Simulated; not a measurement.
# Geometry relaxation of Cu12N (part 2 of 2)

Cu12N (slab, 13 atoms in the cell); DFT PBE, scalar-relativistic, plane waves, PAW, no spin polarisation; cutoff 420 eV, 6×6×1 k-mesh, Gaussian smearing of 0.1 eV. The structure derives from an entry of the Crystallography Open Database. The input holds or restrains some coordinates.

Geometry of the input (Å; fractional positions):
```
5.1332  0.0000  0.0000
-2.5666  4.4455  0.0000
0.0000  0.0000  19.6236
Cu 0.3333  0.1667  0.2038
Cu 0.3333  0.6667  0.2038
Cu 0.8333  0.1667  0.2038
Cu 0.8333  0.6667  0.2038
Cu 0.1667  0.3333  0.3089
Cu 0.1667  0.8333  0.3089
Cu 0.6667  0.3333  0.3089
Cu 0.6667  0.8333  0.3089
Cu 0.0000  0.0000  0.4140
Cu -0.0000  0.5000  0.4140
Cu 0.5000  0.0000  0.4140
Cu 0.5000  0.5000  0.4140
N  0.1667  0.3333  0.4641
```

Output, continued:
```
--- Forces (eV/Å), atoms counted from 1 ---
  atom   1  Cu     0.03898952    -0.02251061    -0.07472670
  atom   2  Cu     0.00000000     0.04502122    -0.07472670
  atom   3  Cu    -0.03898952    -0.02251061    -0.07472670
  atom   4  Cu     0.00000000    -0.00000000    -0.15746440
  atom   5  Cu     0.00000000    -0.00000000    -0.41658006
  atom   6  Cu    -0.05705037    -0.03293805     0.01471500
  atom   7  Cu    -0.00000000     0.06587609     0.01471500
  atom   8  Cu     0.05705037    -0.03293805     0.01471500
  atom   9  Cu    -0.00000000    -0.70329573     0.26907845
  atom  10  Cu    -0.60907197     0.35164787     0.26907845
  atom  11  Cu     0.00000000    -0.00000000    -0.05470684
  atom  12  Cu     0.60907197     0.35164787     0.26907845
  atom  13  N      0.00000000     0.00000000     0.00166058
  max |Σ_I F_I| component: 1.10e-4 eV/Å
--- Band table (eV; the first three rows and the last of 7) ---
  k-point 0: bands = ["-111.0277", "-111.0211", "-111.0211", "-110.6774", "-110.6706", "-110.6706", "-110.6209", "-110.4077", "-110.3992", "-110.3992", "-110.3989", "-110.2108", "-68.6082", "-68.5628", "-68.5628", "-68.3271", "-68.3271", "-68.2992", "-68.2843", "-68.2552", "-68.2552", "-68.0911", "-68.0911", "-68.0901", "-68.0482", "-68.0370", "-68.0320", "-68.0320", "-68.0195", "-68.0195", "-68.0018", "-67.9876", "-67.9876", "-67.8485", "-67.8466", "-67.8466", "-67.7916", "-67.7916", "-67.7883", "-67.7709", "-67.7709", "-67.7239", "-67.7170", "-67.7170", "-67.7137", "-67.6176", "-67.6176", "-67.5617", "-12.5735", "-6.6881", "-4.5359", "-3.4316", "-3.4316", "-3.3078", "-3.0833", "-2.8699", "-2.8165", "-2.8165", "-2.5491", "-2.5491", "-2.4974", "-2.2479", "-2.2479", "-2.2260", "-2.0629", "-2.0629", "-1.6780", "-1.5520", "-1.5520", "-1.4375", "-1.2505", "-1.2505", "-1.1243", "-1.0655", "-1.0655", "-1.0264", "-1.0241", "-1.0241", "-0.9739", "-0.8844", "-0.8844", "-0.7977", "-0.7977", "-0.6403", "-0.6403", "-0.6344", "-0.4185", "-0.3237", "-0.3237", "-0.2951", "-0.1876", "-0.1876", "-0.0325", "-0.0325", "0.0194", "0.0828", "0.0828", "0.1853", "0.1873", "0.1873", "0.2777", "0.2777", "0.2908", "0.2908", "0.3096", "0.3140", "0.3738", "0.3738", "0.5463", "0.5465", "0.5465", "0.7237", "0.8996", "1.1963", "1.1963", "2.0861", "2.0861", "2.2913", "2.7946", "3.1964", "3.1964", "3.2530", "3.4868", "3.4868", "6.0500", "6.3083", "6.4668", "6.6175", "6.6175", "7.5933", "7.7023", "7.8784", "8.1307", "8.1307", "9.5118", "9.7726", "9.7726", "9.8512", "10.2402", "11.0252"]
  k-point 1: bands = ["-111.0273", "-111.0215", "-111.0211", "-110.6770", "-110.6710", "-110.6707", "-110.6209", "-110.4071", "-110.3997", "-110.3992", "-110.3990", "-110.2108", "-68.6054", "-68.5652", "-68.5626", "-68.3267", "-68.3254", "-68.3007", "-68.2828", "-68.2572", "-68.2555", "-68.0888", "-68.0881", "-68.0856", "-68.0499", "-68.0365", "-68.0334", "-68.0321", "-68.0224", "-68.0199", "-68.0018", "-67.9906", "-67.9884", "-67.8453", "-67.8439", "-67.8419", "-67.7945", "-67.7929", "-67.7885", "-67.7760", "-67.7722", "-67.7234", "-67.7173", "-67.7170", "-67.7138", "-67.6180", "-67.6178", "-67.5617", "-12.5600", "-6.4849", "-4.3898", "-3.5073", "-3.3749", "-3.2094", "-3.0455", "-2.8971", "-2.7672", "-2.7560", "-2.5304", "-2.4877", "-2.4227", "-2.2107", "-2.2102", "-2.1536", "-2.0362", "-2.0065", "-1.6484", "-1.5526", "-1.5434", "-1.4592", "-1.2697", "-1.2201", "-1.1727", "-1.1309", "-1.1122", "-1.0691", "-1.0130", "-0.9701", "-0.9663", "-0.9399", "-0.8745", "-0.8676", "-0.7683", "-0.7275", "-0.6796", "-0.6789", "-0.4911", "-0.4725", "-0.4088", "-0.3708", "-0.2259", "-0.2102", "-0.1246", "-0.1202", "-0.0870", "-0.0648", "0.0343", "0.0511", "0.0938", "0.1226", "0.1697", "0.1733", "0.1814", "0.2399", "0.2449", "0.2779", "0.2854", "0.3159", "0.3805", "0.4100", "0.4608", "0.5731", "0.9752", "1.1717", "1.2023", "1.3420", "2.0145", "2.1549", "2.5975", "3.2379", "3.3089", "3.7243", "4.2568", "4.3968", "6.2679", "6.6480", "6.6953", "6.8697", "7.0480", "7.6904", "8.0082", "8.1214", "8.2635", "8.4159", "9.6275", "9.9007", "10.0294", "10.0373", "10.2777", "11.0492"]
  k-point 2: bands = ["-111.0263", "-111.0225", "-111.0211", "-110.6759", "-110.6721", "-110.6707", "-110.6210", "-110.4055", "-110.4012", "-110.3992", "-110.3990", "-110.2108", "-68.5983", "-68.5716", "-68.5623", "-68.3257", "-68.3209", "-68.3048", "-68.2787", "-68.2623", "-68.2559", "-68.0845", "-68.0807", "-68.0731", "-68.0552", "-68.0397", "-68.0350", "-68.0322", "-68.0279", "-68.0204", "-68.0018", "-67.9971", "-67.9901", "-67.8384", "-67.8372", "-67.8282", "-67.8014", "-67.7992", "-67.7900", "-67.7855", "-67.7757", "-67.7221", "-67.7184", "-67.7169", "-67.7140", "-67.6188", "-67.6180", "-67.5617", "-12.5331", "-5.8949", "-4.1361", "-3.8551", "-3.2354", "-3.2040", "-2.9827", "-2.7439", "-2.6280", "-2.5496", "-2.4739", "-2.3614", "-2.2732", "-2.1236", "-2.1053", "-1.9877", "-1.9392", "-1.8327", "-1.6200", "-1.5582", "-1.5557", "-1.5293", "-1.4127", "-1.3259", "-1.3051", "-1.2615", "-1.1498", "-1.1489", "-1.1341", "-1.0090", "-0.9763", "-0.9660", "-0.9005", "-0.8652", "-0.8271", "-0.8144", "-0.7877", "-0.7400", "-0.6374", "-0.6108", "-0.5480", "-0.5113", "-0.5083", "-0.4404", "-0.4112", "-0.3695", "-0.2701", "-0.2413", "-0.2273", "-0.1314", "-0.1230", "-0.0435", "-0.0177", "0.0188", "0.0447", "0.0451", "0.1087", "0.1449", "0.1911", "0.2380", "0.2740", "0.3114", "0.3628", "0.3923", "0.4954", "1.1309", "1.1947", "1.6625", "2.0305", "2.1767", "2.4161", "3.4805", "3.5435", "4.3534", "4.6227", "5.5918", "6.4181", "7.1164", "7.2616", "7.4602", "7.9490", "8.5024", "8.6030", "8.6878", "8.9678", "9.3298", "9.7995", "10.2057", "10.2213", "10.4450", "10.6121", "10.8261"]
  k-point 6: bands = ["-111.0245", "-111.0243", "-111.0211", "-110.6739", "-110.6739", "-110.6707", "-110.6211", "-110.4024", "-110.4024", "-110.4021", "-110.3980", "-110.2108", "-68.5868", "-68.5827", "-68.5619", "-68.3247", "-68.3129", "-68.3128", "-68.2715", "-68.2695", "-68.2570", "-68.0736", "-68.0715", "-68.0708", "-68.0538", "-68.0534", "-68.0336", "-68.0326", "-68.0315", "-68.0226", "-68.0017", "-67.9963", "-67.9962", "-67.8255", "-67.8246", "-67.8164", "-67.8162", "-67.8131", "-67.7883", "-67.7859", "-67.7859", "-67.7199", "-67.7198", "-67.7178", "-67.7139", "-67.6188", "-67.6188", "-67.5617", "-12.5130", "-4.6161", "-4.4622", "-4.3802", "-3.3931", "-3.2445", "-2.9220", "-2.6952", "-2.5717", "-2.3758", "-2.0993", "-2.0602", "-1.9757", "-1.9372", "-1.9340", "-1.8717", "-1.7884", "-1.7583", "-1.7435", "-1.7197", "-1.7173", "-1.5896", "-1.5480", "-1.5264", "-1.3978", "-1.3919", "-1.3167", "-1.2843", "-1.2438", "-1.1965", "-1.1411", "-1.1372", "-1.1352", "-1.0566", "-0.8505", "-0.8448", "-0.8167", "-0.7935", "-0.7666", "-0.7456", "-0.6545", "-0.6481", "-0.5155", "-0.4764", "-0.4639", "-0.4262", "-0.3784", "-0.2962", "-0.2372", "-0.2160", "-0.1506", "-0.0954", "-0.0529", "-0.0055", "0.0326", "0.0403", "0.1732", "0.1802", "0.1821", "0.2070", "0.2212", "0.2331", "0.2422", "0.2658", "0.3840", "0.4858", "0.7308", "1.3240", "1.8142", "2.4858", "3.5766", "3.6062", "4.4610", "5.4678", "5.5048", "5.9705", "6.0141", "6.4069", "6.4077", "8.1075", "8.4507", "8.6076", "8.7149", "8.9490", "9.1683", "9.7048", "9.7180", "10.1176", "10.2106", "10.2468", "10.3605", "10.3873"]
--- Relaxed structure (4 steps of the walk, 4 accepted, 0 SCFs on fresh bases) ---
  F+E_penalty+E_count = -79880.76910731 eV   max|allowed force component| = 1.661e-3 eV/Å
  atoms:
    - { symbol: Cu, position: [0.3333333333333333, 0.16666666666666666, 0.20383590279999997] }
    - { symbol: Cu, position: [0.3333333333333333, 0.6666666666666666, 0.20383590279999997] }
    - { symbol: Cu, position: [0.8333333333333336, 0.16666666666666666, 0.20383590279999997] }
    - { symbol: Cu, position: [0.8333333333333335, 0.6666666666666666, 0.20383590279999997] }
    - { symbol: Cu, position: [0.16666666666666669, 0.33333333333333337, 0.30890024899999996] }
    - { symbol: Cu, position: [0.16666666666666674, 0.8333333333333334, 0.30890024899999996] }
    - { symbol: Cu, position: [0.6666666666666667, 0.3333333333333333, 0.30890024899999996] }
    - { symbol: Cu, position: [0.6666666666666669, 0.8333333333333334, 0.30890024899999996] }
    - { symbol: Cu, position: [-1.040149775948204e-18, -1.2810265668969289e-17, 0.41397177939999996] }
    - { symbol: Cu, position: [0.0, 0.5, 0.41397177939999996] }
    - { symbol: Cu, position: [0.49999999999999994, -1.2810265668969289e-17, 0.41397177939999996] }
    - { symbol: Cu, position: [0.49999999999999994, 0.5, 0.41397177939999996] }
    - { symbol: N, position: [0.16666666666666669, 0.33333333333333337, 0.4685746665443865] }
```

Trajectory as extended XYZ (Å, eV, eV/Å), 4 frames, from step=1 to step=4:
```
13
Lattice="5.1332 0.0000 0.0000 -2.5666 4.4455 0.0000 0.0000 0.0000 19.6236" Properties=species:S:1:pos:R:3:forces:R:3 step=1 energy=-79880.71114
Cu    1.2833    0.7409    4.0000    0.0435  -0.0251  -0.0817
Cu    0.0000    2.9637    4.0000    0.0000   0.0502  -0.0817
Cu    3.8499    0.7409    4.0000   -0.0435  -0.0251  -0.0817
Cu    2.5666    2.9637    4.0000    0.0000   0.0000  -0.1630
Cu    0.0000    1.4818    6.0617    0.0000   0.0000  -0.4628
Cu   -1.2833    3.7046    6.0617   -0.0515  -0.0297  -0.0018
Cu    2.5666    1.4818    6.0617    0.0000   0.0595  -0.0018
Cu    1.2833    3.7046    6.0617    0.0515  -0.0297  -0.0018
Cu    0.0000    0.0000    8.1236    0.0000  -1.3294  -0.1263
Cu   -1.2833    2.2228    8.1236   -1.1513   0.6647  -0.1263
Cu    2.5666    0.0000    8.1236    0.0000   0.0000  -0.0970
Cu    1.2833    2.2228    8.1236    1.1513   0.6647  -0.1263
N     0.0000    1.4818    9.1079    0.0000   0.0000   1.3515
13
Lattice="5.1332 0.0000 0.0000 -2.5666 4.4455 0.0000 0.0000 0.0000 19.6236" Properties=species:S:1:pos:R:3:forces:R:3 step=2 energy=-79880.74185
Cu    1.2833    0.7409    4.0000    0.0421  -0.0243  -0.0793
Cu    0.0000    2.9637    4.0000    0.0000   0.0486  -0.0793
Cu    3.8499    0.7409    4.0000   -0.0421  -0.0243  -0.0793
Cu    2.5666    2.9637    4.0000    0.0000   0.0000  -0.1614
Cu    0.0000    1.4818    6.0617    0.0000   0.0000  -0.4485
Cu   -1.2833    3.7046    6.0617   -0.0535  -0.0309   0.0036
Cu    2.5666    1.4818    6.0617    0.0000   0.0618   0.0036
Cu    1.2833    3.7046    6.0617    0.0535  -0.0309   0.0036
Cu    0.0000    0.0000    8.1236    0.0000  -1.1188   0.0005
Cu   -1.2833    2.2228    8.1236   -0.9689   0.5594   0.0005
Cu    2.5666    0.0000    8.1236    0.0000   0.0000  -0.0834
Cu    1.2833    2.2228    8.1236    0.9689   0.5594   0.0005
N     0.0000    1.4818    9.1350    0.0000   0.0000   0.9228
13
Lattice="5.1332 0.0000 0.0000 -2.5666 4.4455 0.0000 0.0000 0.0000 19.6236" Properties=species:S:1:pos:R:3:forces:R:3 step=3 energy=-79880.76908
Cu    1.2833    0.7409    4.0000    0.0390  -0.0225  -0.0745
Cu    0.0000    2.9637    4.0000    0.0000   0.0450  -0.0745
Cu    3.8499    0.7409    4.0000   -0.0390  -0.0225  -0.0745
Cu    2.5666    2.9637    4.0000    0.0000   0.0000  -0.1572
Cu    0.0000    1.4818    6.0617    0.0000   0.0000  -0.4167
Cu   -1.2833    3.7046    6.0617   -0.0571  -0.0329   0.0147
Cu    2.5666    1.4818    6.0617    0.0000   0.0659   0.0147
Cu    1.2833    3.7046    6.0617    0.0571  -0.0329   0.0147
Cu    0.0000    0.0000    8.1236    0.0000  -0.7038   0.2683
Cu   -1.2833    2.2228    8.1236   -0.6095   0.3519   0.2683
Cu    2.5666    0.0000    8.1236    0.0000   0.0000  -0.0545
Cu    1.2833    2.2228    8.1236    0.6095   0.3519   0.2683
N     0.0000    1.4818    9.1951    0.0000   0.0000   0.0036
13
Lattice="5.1332 0.0000 0.0000 -2.5666 4.4455 0.0000 0.0000 0.0000 19.6236" Properties=species:S:1:pos:R:3:forces:R:3 step=4 energy=-79880.76911
Cu    1.2833    0.7409    4.0000    0.0390  -0.0225  -0.0747
Cu    0.0000    2.9637    4.0000    0.0000   0.0450  -0.0747
Cu    3.8499    0.7409    4.0000   -0.0390  -0.0225  -0.0747
Cu    2.5666    2.9637    4.0000    0.0000   0.0000  -0.1575
Cu    0.0000    1.4818    6.0617    0.0000   0.0000  -0.4166
Cu   -1.2833    3.7046    6.0617   -0.0570  -0.0329   0.0147
Cu    2.5666    1.4818    6.0617    0.0000   0.0659   0.0147
Cu    1.2833    3.7046    6.0617    0.0570  -0.0329   0.0147
Cu    0.0000    0.0000    8.1236    0.0000  -0.7033   0.2691
Cu   -1.2833    2.2228    8.1236   -0.6091   0.3516   0.2691
Cu    2.5666    0.0000    8.1236    0.0000   0.0000  -0.0547
Cu    1.2833    2.2228    8.1236    0.6091   0.3516   0.2691
N     0.0000    1.4818    9.1951    0.0000   0.0000   0.0017
```

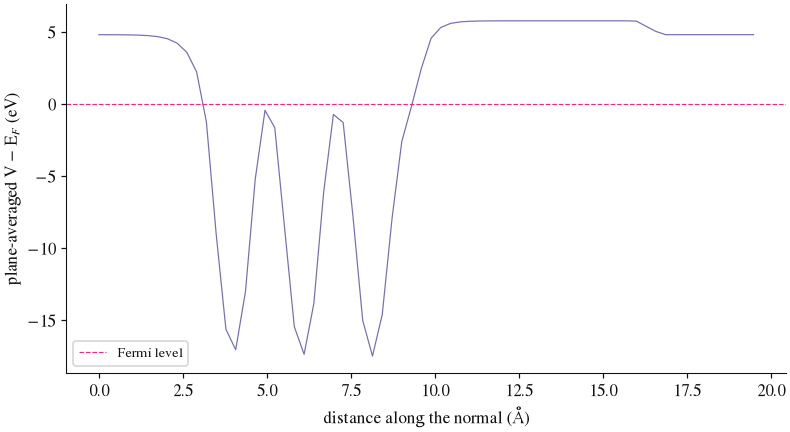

Plane average of the electrostatic potential energy of an electron across the cell, from the Fermi level. The vacuum level lies 5.78 eV above the Fermi level on the upper side and 4.82 eV on the lower.

Summary:

| quantity | value |
| --- | --- |
| outcome | converged under the restraints of the input |
| electrons treated | 233 |
| free energy | −79880.7691 eV |
| work function, top face | 5.78 eV |
| work function, bottom face | 4.82 eV |
| Fermi energy | 1.974 eV |
| gap on the k-point mesh | none (metallic) |
| final volume | 447.81 Å³ |
| work function (upper face) | 5.78 eV |
| largest force (length of the vector) at the end, held atoms and coordinates included | 0.753 eV/Å |
| wall time | 56 s (CPU time 3.6 min) |
| peak memory | 1.5 GiB |

Remarks:

The cell holds an odd number of electrons but the run has no spin polarisation.

Hardware used: 4 threads of Arm Neoverse V1. The host was shared, and the program was a development build.
